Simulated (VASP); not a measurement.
Input of the run:

INCAR:
```
ENCUT = 520.000000
SIGMA = 0.020000
EDIFF = 1.00e-07
GGA = PE
PREC = Accurate
IBRION = -1
ISIF = 2
ISMEAR = -1
NBANDS = 16
NELM = 120
NSW = 0
LASPH = .TRUE.
LCHARG = .TRUE.
LELF = .TRUE.
LWAVE = .FALSE.
LREAL = .FALSE.
```

KPOINTS:
```
KPOINTS created by Atomic Simulation Environment
0
Gamma
12 12 6
0 0 0
```

POSCAR:
```
Se
 1.0000000000000000
     4.1432728879888474    0.0000000000000000    0.0000000000000000
    -2.0716364439944237    3.5881795758096589    0.0000000000000000
     0.0000000000000000    0.0000000000000000    5.0408504852000000
 Se
   3
Cartesian
  0.9863794488300209  0.0000000000000000  1.6802834950666663
 -0.4931897244150105  0.8542296604576910  3.3605669901333326
  1.5784467195794132  2.7339499153519680  0.0000000000000000
```

Run as:
```bash
mpirun -np 1 vasp_std
```

System: Se, space group P3_121, 3 atoms in the cell, biaxial (xy) strain −3.5%.

Method: DFT, PBE, plane waves, PAW, 12×12×6 k mesh, 520 eV cutoff (VASP 6.6.1).

What will the density of states look like?

There is a gap; over the k points computed it is 0.66 eV (indirect; the smallest direct gap is 0.77 eV). Within the window shown, the tallest peak of the filled states lies 1.8 eV under the valence-band top, at about 3.4 states per eV and cell.

The atoms aren't at rest in this cell (largest force 0.4 eV/Å), so the relaxed material can differ.

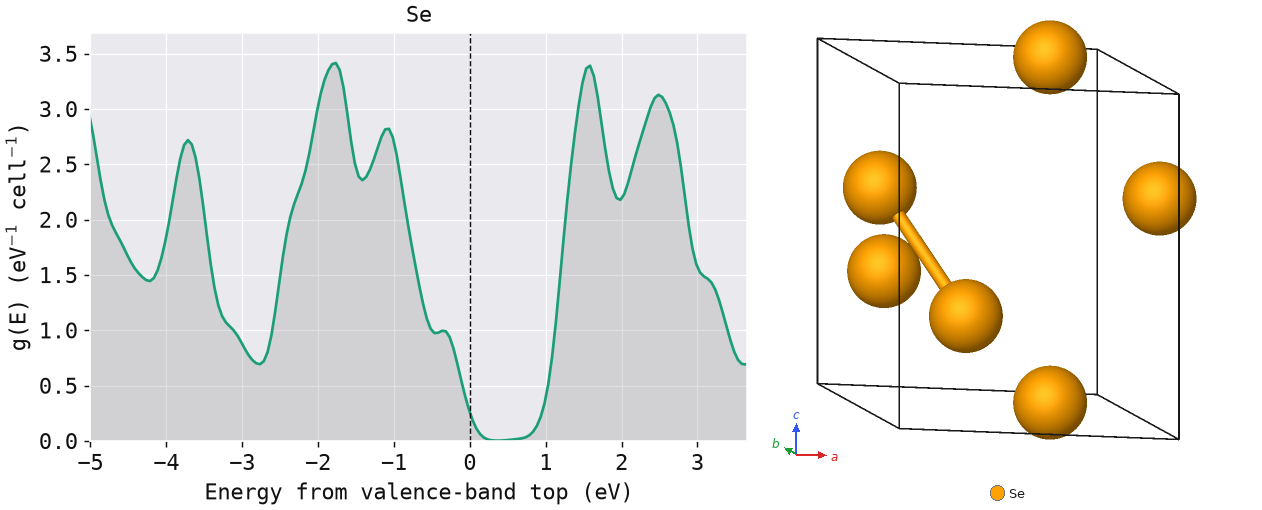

Density of states, beside the structure. Energies are counted from the top of the valence band. The curve is built from the levels of the k mesh with Gaussians 0.3 eV wide, which also blur the band edges.

Time and hardware: the PBE single point behind this (3 atoms in its input) took 1.7 min on one MPI rank of Intel Xeon Platinum 8488C. The host was shared, so the time is rough.
